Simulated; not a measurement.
Consider CaF2.

Space group Fm-3m.

```yaml
crystal:
  lattice:
    - [5.46200, 0.00000, 0.00000]
    - [0.00000, 5.46200, 0.00000]
    - [0.00000, 0.00000, 5.46200]
  atoms:
    - { symbol: Ca, position: [0.00000, 0.00000, 0.00000] }
    - { symbol: Ca, position: [0.50000, 0.50000, 0.00000] }
    - { symbol: Ca, position: [0.50000, 0.00000, 0.50000] }
    - { symbol: Ca, position: [0.00000, 0.50000, 0.50000] }
    - { symbol: F, position: [0.25000, 0.25000, 0.25000] }
    - { symbol: F, position: [0.75000, 0.75000, 0.25000] }
    - { symbol: F, position: [0.75000, 0.25000, 0.75000] }
    - { symbol: F, position: [0.25000, 0.75000, 0.75000] }
    - { symbol: F, position: [0.75000, 0.25000, 0.25000] }
    - { symbol: F, position: [0.25000, 0.75000, 0.25000] }
    - { symbol: F, position: [0.25000, 0.25000, 0.75000] }
    - { symbol: F, position: [0.75000, 0.75000, 0.75000] }
```

All numbers below come from DFT r2SCAN, scalar-relativistic, plane waves, PAW.

What makes up the frontier states of this crystal?

It is gapped, with a Kohn–Sham gap of 8.0 eV on the k-point mesh. The top of the valence band: F 2p (over 95 %) by Löwdin projection on a minimal orbital set; in space F over 95 % and Ca little. The bottom of the conduction band: Ca 4s (80 %) and F 2s (20 %) by Löwdin projection on a minimal orbital set; in space F about 80 % and Ca about 20 %. The two measures disagree here: the projection uses a minimal set of atomic orbitals, while the spatial cells share out diffuse density by volume.

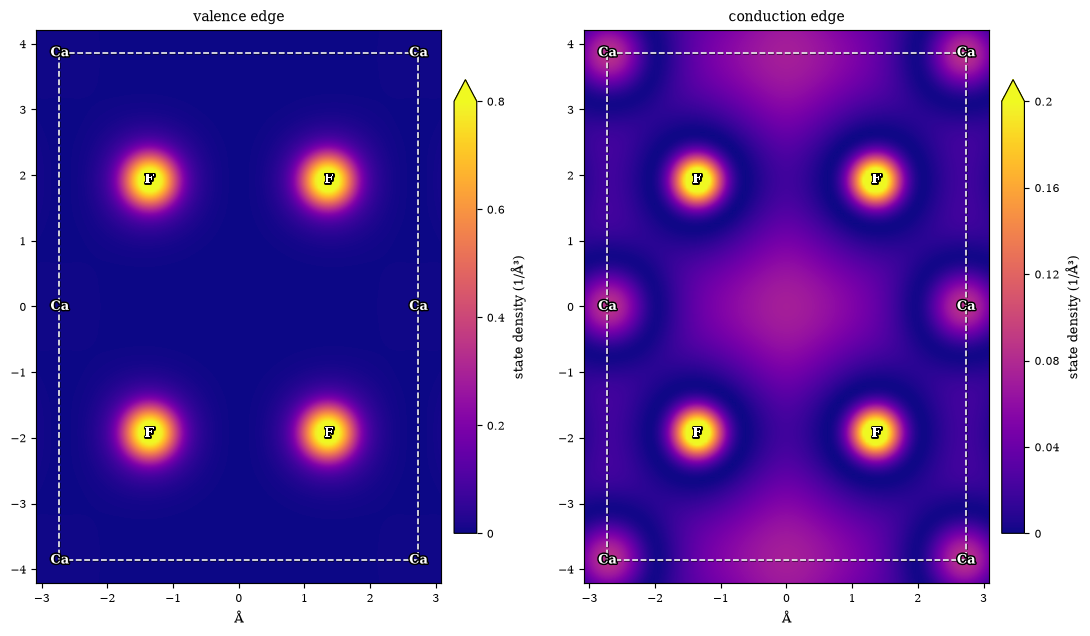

Computed densities of these states (windows −0.6 to 0.0 eV and +8.0 to +8.6 eV about the valence-band maximum) on the (110) plane of the conventional cell.

The plotted fields are those of the smooth pseudo-waves, so they aren't physical inside the PAW spheres.

Cost: of two timed runs behind this (inputs of 3 atoms), the shorter needed 4.2 s of wall time and the longer 14 s, on one thread of Arm Neoverse V1. Launch command: `dft run input.yaml --threads 1 --pin off --max-ram 2560MiB --backend cpu --events-out ev --progress --plain --runs-dir out`. The hosts were shared, so the times are rough. The program was a development build.
